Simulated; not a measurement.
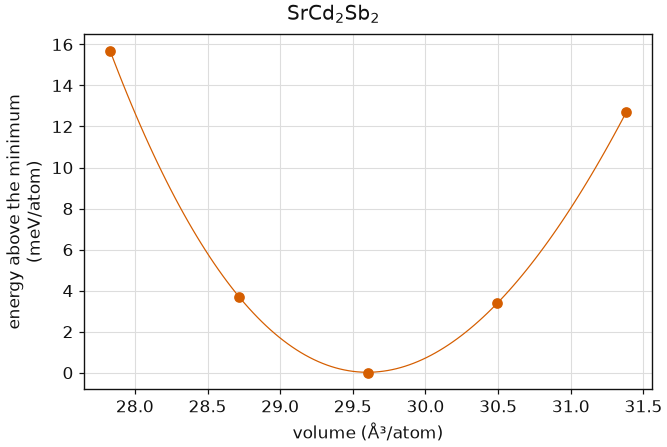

The plot gives the computed energy above the minimum against volume for SrCd₂Sb₂, space group P-3m1 (No. 164).

Structure:
```xyz
5
Lattice="4.7010 0.0000 0.0000 -2.3505 4.0712 0.0000 0.0000 0.0000 7.7346" Properties=species:S:1:pos:R:3 pbc="T T T"
Sr    0.0000    0.0000    0.0000
Cd    0.0000    2.7141    4.8866
Cd    2.3505    1.3571    2.8480
Sb    0.0000    2.7141    1.9290
Sb    2.3505    1.3571    5.8056
```

Calculation: third-order Birch-Murnaghan fit to density functional energies at scaled volumes of the given relaxed cell, shape and atoms relaxed at each volume (as far as symmetry leaves them free); energies count from the fitted minimum; plane waves with PAW datasets, Γ-centred k mesh. Level: PBEsol, no spin polarisation.

```json
{"setting": "wave cutoff", "value": "420 eV"}
{"setting": "k mesh", "value": "12×12×6"}
{"setting": "occupations", "value": "Gaussian"}
{"setting": "smearing width", "value": "0.1 eV"}
```

From this curve and the settings, what does the calculation give for the pressure and gap on the k mesh at the same points?

The pressure falls from 3.01 GPa at volume 27.829 Å³/atom to −2.16 GPa at 31.382 Å³/atom, and changes sign near 29.61 Å³/atom. The gap on the k mesh is zero at volume 29.606 Å³/atom, 30.494 Å³/atom and 31.382 Å³/atom and open elsewhere, at most 0.118 eV at 27.829 Å³/atom.

```json
{"volume (Å³/atom)": "27.829", "pressure (GPa)": "3.01", "gap on the k mesh (eV)": "0.118"}
{"volume (Å³/atom)": "28.717", "pressure (GPa)": "1.38", "gap on the k mesh (eV)": "0.055"}
{"volume (Å³/atom)": "29.606", "pressure (GPa)": "0.00", "gap on the k mesh (eV)": "0.000"}
{"volume (Å³/atom)": "30.494", "pressure (GPa)": "-1.17", "gap on the k mesh (eV)": "0.000"}
{"volume (Å³/atom)": "31.382", "pressure (GPa)": "-2.16", "gap on the k mesh (eV)": "0.000"}
```

Note: a crossing between the sampled k points may be missed; the gap is small or closes, and spin-orbit coupling could change it.

Wall time of the runs with 5 atoms in the input, where recorded: PBEsol cell relaxation, 2.1 min on one thread of Intel Xeon Platinum 8488C (Sapphire Rapids); PBEsol fixed-volume relaxation (4 runs), 3.2 to 3.4 min each on one thread of Arm Neoverse V1. Launch command: `dft run input.yaml --threads 1 --pin off --max-ram 2560MiB --backend cpu --events-out ev --progress --plain --runs-dir out`. Each time covers all that its run computed. The hosts were shared, and the program was a development build.
